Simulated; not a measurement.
**Single-point calculation of C**

System: C (slab, 13 atoms in the cell).
Method: DFT PBEsol, scalar-relativistic, plane waves, PAW, no spin polarisation.

The structure derives from an entry of the Crystallography Open Database. It belongs to a series of runs on one base structure; here: (1 0 0) slab cut from the bulk. Figures and captions count atoms from 1; the log counts them from 0 in places.

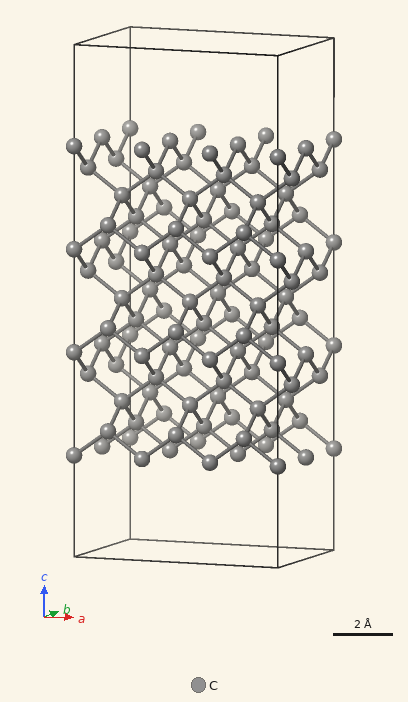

Fig. 1: The structure (ball-and-stick view of the 3 × 2 repeat of the cell, with the vacuum cut short, seen slightly off an axis).

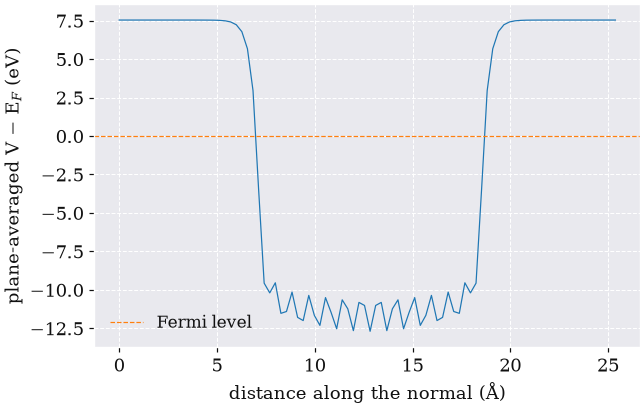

Fig. 2: Plane average of the electrostatic potential energy of an electron across the cell, from the Fermi level. The vacuum level lies 7.54 eV above the Fermi level.

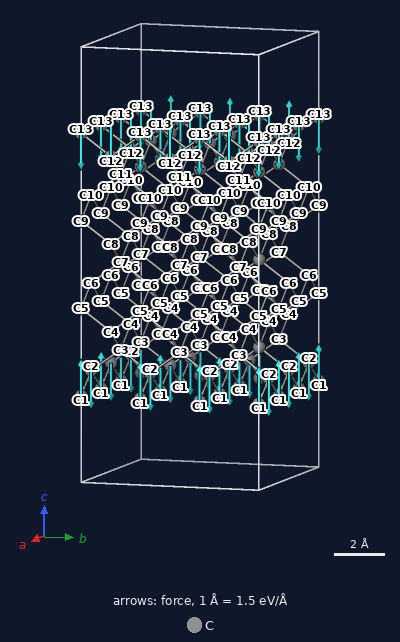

Fig. 3: Forces on the atoms as teal arrows (ball-and-stick view of the 3 × 3 repeat of the cell, with the vacuum cut short, seen slightly off an axis; atoms are numbered from 1 in the order of the input); the smallest are left out. The largest act on C2, C12 (2.41 eV/Å); C1, C13 (2.31 eV/Å). The geometry is not a stationary point of this energy.

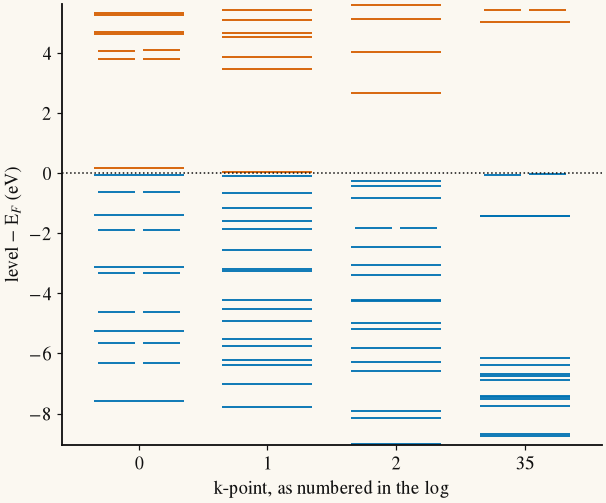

Fig. 4: Kohn–Sham levels near the Fermi level (dotted) at the few k-points that the log prints; levels within 0.02 eV of each other stand side by side. The system is metallic on the full mesh.

The input that produced these results follows, with the program's output.

The input:
```yaml
crystal:
  lattice:
    - [2.5129226041, 0.0, 0.0]
    - [0.0, 2.5129226041, 0.0]
    - [0.0, 0.0, 25.6614276838]
  atoms:
    - { symbol: C, position: [0.0, 0.0, 0.2922674487] }
    - { symbol: C, position: [0.5, 0.0, 0.3268895406] }
    - { symbol: C, position: [0.5, 0.5, 0.3615116325] }
    - { symbol: C, position: [0.0, 0.5, 0.3961337244] }
    - { symbol: C, position: [0.0, 0.0, 0.4307558162] }
    - { symbol: C, position: [0.5, 0.0, 0.4653779081] }
    - { symbol: C, position: [0.5, 0.5, 0.5] }
    - { symbol: C, position: [0.0, 0.5, 0.5346220919] }
    - { symbol: C, position: [0.0, 0.0, 0.5692441838] }
    - { symbol: C, position: [0.5, 0.0, 0.6038662756] }
    - { symbol: C, position: [0.5, 0.5, 0.6384883675] }
    - { symbol: C, position: [0.0, 0.5, 0.6731104594] }
    - { symbol: C, position: [0.0, 0.0, 0.7077325513] }
basis:
  ecutwfc: 420
kpoints:
  mp_grid: { grid: [11, 11, 1] }
hamiltonian:
  xc: pbesol
scf:
  occupations: { method: gaussian, width: 0.05 }
output:
  forces: true
  stress: true
  eigenvalues: true
efield:
  axis: 3
  dipole_correction: true
  ramp_width: 0.04
```

Launch command:
```bash
dft run input.yaml --threads 1 --pin off --max-ram 2560MiB --backend cpu --events-out ev --progress --plain --runs-dir out
```

What the program printed:
```
Engine: dft, x86_64-unknown-linux-gnu
Pseudopotentials: kind: paw
Pseudopotential: C, paw, valence charge 4, recommended cutoff 420 eV (normal), C.paw
Functional definition: PBEsol
  exchange = pbesol_x
  correlation = pbesol_c
Crystal: 13 atoms, lattice volume = 162.046 Å³
Basis set: ecut = 420 eV, 3165 PW (Γ), exchange–correlation on 36×36×360 points (8 copies of the dense FFT grid, shifted against one another)
Bands: 39, of which v1, the nominal top of the filled ones, is band 26 counted from 1 (25 counted from 0)
Symmetry: 4 space group operations
k-points: 36 of 121
Non-local potential: C, projectors of the file, l = 0: 2, l = 1: 2, l = 2: 1
PAW form: soft (Blöchl's): semilocal exchange-correlation on the pseudo side does not see the compensation charge
PAW frozen core: C, regenerated for the run's functional, and the local potential with it (the file was generated under x = pbe(κ = 0.804, μ = 0.2195149727645171), c = pbe(β = 0.06672455060314922))
PAW one-centre angular grid: C, 110 points (default); XC on 64 Gauss nodes
Initial density: superposition of atomic densities (neutral atoms: chi_scale 0, normalization atom), corrected by the library's trained network
Initial wavefunctions: pseudopotential atomic-orbital guess
Functional: x = pbesol(κ = 0.804, μ = 0.12345679012345678), c = pbesol(β = 0.046)
SCF iter   1: F=—  HF=-3199.453167 eV  |F-HF|=—  |Δ(HF+E_count)|=         —  Δρ=7.51e-3  dr2=5.48e-1  ethr=1.77e-3  p=0.000 e·Å  D=1.93e-13 V/Å  ΔV_dip=-0.00 eV  dr2_dipole=4.53e-6  V_vac-E_F(+/−)=7.17/7.17 eV  ⟨swp⟩=7.8  Hψ=8217  notcnv=0  defer=111
efield: sawtooth ramp at fractional position 0.9800 (placed from the atoms, in the widest stretch of the axis that holds none; the zero of the levels goes with the place), width 0.0400; the density the first Hamiltonian is built on has a dipole p = 0.000 e·Å; the dipole correction subtracts the counter field D = 1.93e-13 V/Å, which shifts the + side's vacuum level by -0.00 eV against the − side's; the planar-averaged density in the ramp window peaks in size at 1.9e-5 e/Å³
preconditioner: auto → LDOS  [metal: Δε(μ)=0.036 eV  Ē_g=15.635 eV  σ=0.050 eV  W_gap=0.35  n_scr=18 (ndim 8)  ℏωp=21.0 eV  f_vac=0.471  D(μ)=2.27/eV (n_scr^D=12)  β→1.0]
SCF iter   2: F=—  HF=-3199.397844 eV  |F-HF|=—  |Δ(HF+E_count)|=   5.53e-2  Δρ=3.04e-3  dr2=3.58e-2  ethr=1.05e-3  p=-0.000 e·Å  D=-1.52e-5 V/Å  ΔV_dip=0.00 eV  dr2_dipole=3.69e-6  V_vac-E_F(+/−)=7.31/7.31 eV  ⟨swp⟩=2.2  Hψ=2012  notcnv=0  defer=249
SCF iter   3: F=—  HF=-3199.393187 eV  |F-HF|=—  |Δ(HF+E_count)|=   4.66e-3  Δρ=1.51e-3  dr2=8.05e-3  ethr=6.89e-5  p=0.000 e·Å  D=6.19e-6 V/Å  ΔV_dip=-0.00 eV  dr2_dipole=8.43e-7  V_vac-E_F(+/−)=7.48/7.48 eV  ⟨swp⟩=2.8  Hψ=2604  notcnv=0  defer=249
SCF iter   4: F=—  HF=-3199.391610 eV  |F-HF|=—  |Δ(HF+E_count)|=   1.58e-3  Δρ=3.80e-4  dr2=6.44e-4  ethr=1.55e-5  p=0.000 e·Å  D=3.37e-6 V/Å  ΔV_dip=-0.00 eV  dr2_dipole=3.90e-8  V_vac-E_F(+/−)=7.50/7.50 eV  ⟨swp⟩=2.0  Hψ=1832  notcnv=0  defer=249
SCF iter   5: F=—  HF=-3199.391482 eV  |F-HF|=—  |Δ(HF+E_count)|=   1.28e-4  Δρ=9.52e-5  dr2=3.05e-5  ethr=1.24e-6  p=0.000 e·Å  D=3.28e-6 V/Å  ΔV_dip=-0.00 eV  dr2_dipole=4.01e-11  V_vac-E_F(+/−)=7.52/7.52 eV  ⟨swp⟩=2.6  Hψ=2291  notcnv=0  defer=249
SCF iter   6: F=—  HF=-3199.391468 eV  |F-HF|=—  |Δ(HF+E_count)|=   1.38e-5  Δρ=4.83e-5  dr2=4.50e-6  ethr=5.86e-8  p=0.000 e·Å  D=2.64e-6 V/Å  ΔV_dip=-0.00 eV  dr2_dipole=1.51e-10  V_vac-E_F(+/−)=7.53/7.53 eV  ⟨swp⟩=2.3  Hψ=2332  notcnv=0  defer=249
SCF iter   7: F=—  HF=-3199.391469 eV  |F-HF|=—  |Δ(HF+E_count)|=   6.92e-7  Δρ=1.95e-5  dr2=8.95e-7  ethr=8.65e-9  p=0.000 e·Å  D=1.00e-6 V/Å  ΔV_dip=-0.00 eV  dr2_dipole=7.25e-10  V_vac-E_F(+/−)=7.53/7.53 eV  ⟨swp⟩=2.2  Hψ=2008  notcnv=0  defer=249
SCF iter   8: F=-3199.391469 eV  HF=-3199.391469 eV  |F-HF|=6.61e-8  |Δ(HF+E_count)|=   9.38e-8  Δρ=4.79e-6  dr2=4.81e-8  ethr=1.92e-10  p=0.000 e·Å  D=1.86e-7 V/Å  ΔV_dip=-0.00 eV  dr2_dipole=1.44e-14  V_vac-E_F(+/−)=7.54/7.54 eV  ⟨swp⟩=18.1  Hψ=11075  notcnv=0
SCF 1 converged in 8 iterations: F = -3199.391469 eV  dr2 = 4.81e-8
  greatest PAW one-centre occupation: 0.657 electrons in one spin orbital (limit 2), on the C atom at site 0 (counted from 0), in its partial waves of l = 0
SCF converged after 8 iterations
Free energy (F): -3199.391469 eV
Harris-Foulkes:  -3199.391469 eV  (|F-HF|=6.61e-8)
Internal energy: -3199.389282 eV  (E = F + TS)
E sigma→0 (E₀):  -3199.390375 eV
Entropy (-TS):   -0.002187 eV (-0.168 meV/atom)
Fermi energy:    1.943784 eV
Dipole field:    D = 0.000000 V/Å  (p = 0.000000 e·Å, saw-weighted, corrected)
Work function:   Φ+ = 7.5370 eV   Φ− = 7.5370 eV
Levels:          The Fermi level and band energies are counted from a zero that moves with the ramp; work functions are not
--- Per-component energies (eV) ---
  E_band       = -345.158122
  E_kinetic    = 1174.753302
  E_local      = -50560.717742  (includes V_loc(G=0)·N_el)
  E_nonlocal   = 347.864722
  E_hartree    = 24775.771624
  E_xc         = -621.266189
  E_vxc        = -772.958020  (∫ρ·V_xc dr)
  E_paw        = -1237.364671  (= ΣΔE_a)
  E_vpaw       = -85.631796  (= ΣTr[D̂ρ^β])
  E_aug_tail   = 0.000106  (compensation charges beyond the density's cutoff)
  E_efield     = 0.000000  (sawtooth field / dipole correction)
  E_vefield    = 0.000000  (∫n·V_field dr)
  E_ewald      = 22921.295260
  E_core_change = 0.274307  (= ΣΔE_core)
  E_smearing   = -0.002187  (= −TS)
  E_closure    = -0.000000  (closes the sum)
  Σ components = -3199.391469   (vs F -3199.391469, Δ=0.00e0)
--- Forces (eV/Å), atoms counted from 1 ---
  atom   1  C      0.00000000     0.00000000     2.31001218
  atom   2  C      0.00000000     0.00000000    -2.41389319
  atom   3  C      0.00000000     0.00000000     0.23783354
  atom   4  C      0.00000000     0.00000000    -0.14363091
  atom   5  C      0.00000000     0.00000000     0.01679623
  atom   6  C      0.00000000     0.00000000    -0.01417296
  atom   7  C      0.00000000     0.00000000     0.00000027
  atom   8  C      0.00000000     0.00000000     0.01417353
  atom   9  C      0.00000000     0.00000000    -0.01679594
  atom  10  C      0.00000000     0.00000000     0.14363002
  atom  11  C      0.00000000     0.00000000    -0.23783458
  atom  12  C      0.00000000     0.00000000     2.41389212
  atom  13  C      0.00000000     0.00000000    -2.31001163
  max |Σ_I F_I| component: 1.33e-6 eV/Å
--- Stress (GPa, compression-positive) ---
       -4.956816       0.000000       0.000000
        0.000000      -4.956814       0.000000
        0.000000       0.000000      -4.098075
  P = ⅓ Tr σ = -4.6706 GPa (-46.706 kbar)
--- Band table (eV; the first three rows and the last of 36) ---
  k-point 0: bands = ["-19.6368", "-18.9050", "-17.8196", "-16.3923", "-14.6506", "-12.6378", "-10.4108", "-8.0406", "-5.6269", "-4.3895", "-4.3895", "-3.6933", "-3.6933", "-3.2965", "-2.6811", "-2.6811", "-1.3944", "-1.3944", "-1.1905", "0.0544", "0.0544", "0.5418", "1.3233", "1.3233", "1.8857", "2.1171", "5.7471", "5.7471", "6.0190", "6.0308", "6.5722", "6.6274", "7.2010", "7.2661", "8.0595", "8.4848", "8.4848", "9.0871", "9.3433"]
  k-point 1: bands = ["-19.4831", "-18.7526", "-17.6695", "-16.2464", "-14.5124", "-12.5143", "-10.3167", "-8.0183", "-5.8456", "-5.0596", "-4.4462", "-4.2626", "-3.8162", "-3.5753", "-2.9707", "-2.5798", "-2.2728", "-1.3213", "-1.2394", "-0.6036", "0.0804", "0.3370", "0.7937", "1.2758", "1.8472", "1.9658", "5.4109", "5.8056", "6.4887", "6.6171", "7.0366", "7.3606", "7.8339", "7.9648", "8.5542", "8.6142", "8.6719", "9.3082", "9.5383"]
  k-point 2: bands = ["-19.0234", "-18.2969", "-17.2216", "-15.8131", "-14.1074", "-12.1740", "-10.1071", "-8.2453", "-7.0783", "-6.1992", "-5.9649", "-4.6560", "-4.3392", "-3.8903", "-3.2320", "-3.0484", "-2.3121", "-2.2906", "-1.4499", "-1.1235", "-0.5089", "0.1237", "0.1286", "1.1071", "1.5153", "1.6930", "4.6157", "5.9614", "7.0819", "7.5346", "8.0817", "8.6208", "8.7782", "9.0072", "9.1254", "9.6245", "9.8559", "10.0569", "10.3563"]
  k-point 35: bands = ["-12.3080", "-11.7532", "-11.1057", "-10.8994", "-10.8819", "-10.6300", "-10.3643", "-9.9644", "-9.5313", "-9.4411", "-9.2875", "-8.1669", "-8.1191", "-6.8063", "-6.7419", "-5.8082", "-5.5871", "-5.5191", "-5.4790", "-4.9382", "-4.7974", "-4.7375", "-4.4399", "-4.2030", "0.5060", "0.5316", "1.8916", "1.8989", "6.9638", "7.3676", "7.3757", "7.8342", "9.0390", "9.2696", "9.3871", "10.0330", "11.3421", "11.7255", "11.7978"]
```

Key numbers:

- outcome: converged
- electrons treated: 52
- free energy: −3199.3915 eV
- work function, top face: 7.54 eV
- work function, bottom face: 7.54 eV
- Fermi energy: 1.944 eV
- gap on the k-point mesh: none (metallic)
- work function (upper face): 7.54 eV
- largest force (length of the vector): 2.414 eV/Å
- hardware: 1 thread of Intel Xeon (Granite Rapids), 32 GiB of memory available, shared host
- wall time: 11 s
- peak memory: 0.5 GiB
